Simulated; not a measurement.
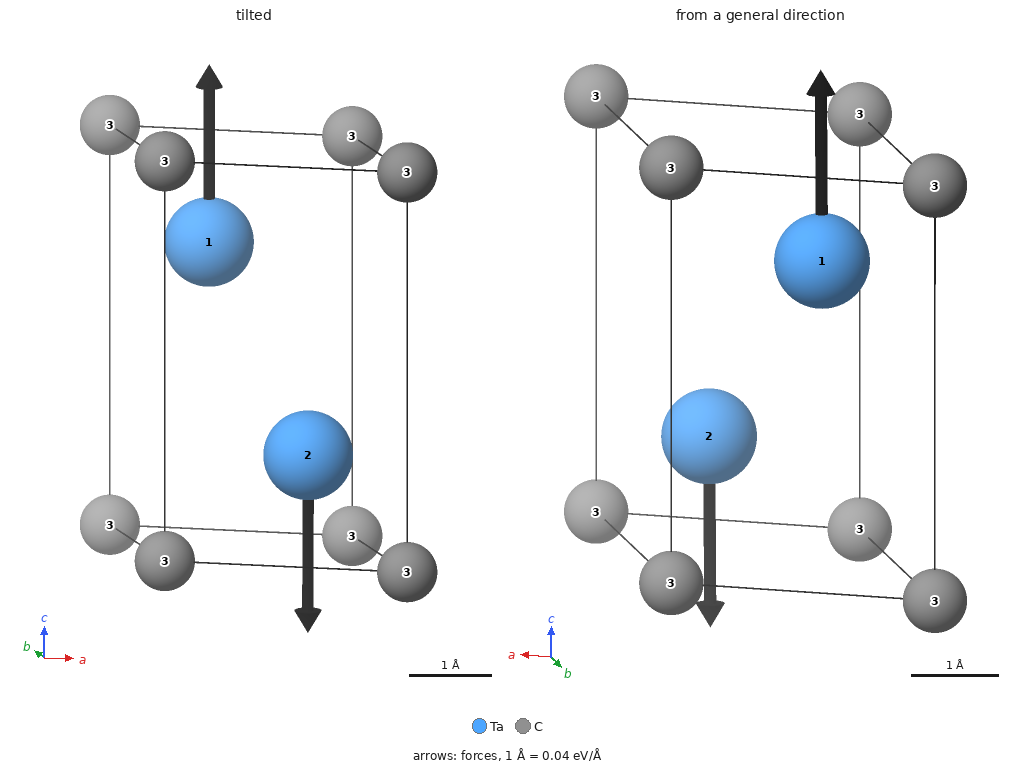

The structure above is drawn in spheres-only style and viewed slightly off an axis and from a general direction. The frame is the cell (the run's own, in a reduced setting); atoms at its boundary are shown with their periodic copies. The arrows are the computed forces on the atoms.

System: Ta₂C. Theory: DFT PBE, spin-orbit coupling, plane waves, PAW. Numerical settings: plane waves up to 420 eV, k-points about 0.25 Å⁻¹ apart, Gaussian smearing of 0.1 eV, no moments seeded, so the run stays non-magnetic, spinor wavefunctions.

Judging by the arrows, is the geometry relaxed?

Answer. No. The atoms still feel forces of up to about 0.069 eV/Å, above a usual threshold of 0.01 to 0.03 eV/Å.

Where is the maximum force, and how large is it?

Answer. Ta1 and Ta2, about 0.069 eV/Å.

The structure comes from a structure based on an entry of the Crystallography Open Database. Earlier steps of the study, as a rule a relaxation of our own, may have changed the cell and positions, so they can lie some per cent off the listed ones. An electronic-structure calculation with the program was run on it.

Time and hardware: the PBE single point with spin-orbit coupling behind this (3 atoms in its input) took 27 s on 8 threads of Arm Neoverse V1, with a peak memory of 1.5 GiB. Command: `dft run input.yaml --threads 8 --pin off --max-ram 15360MiB --backend cpu --events-out ev --progress --plain --runs-dir out`. The host was shared, and the program was a development build.
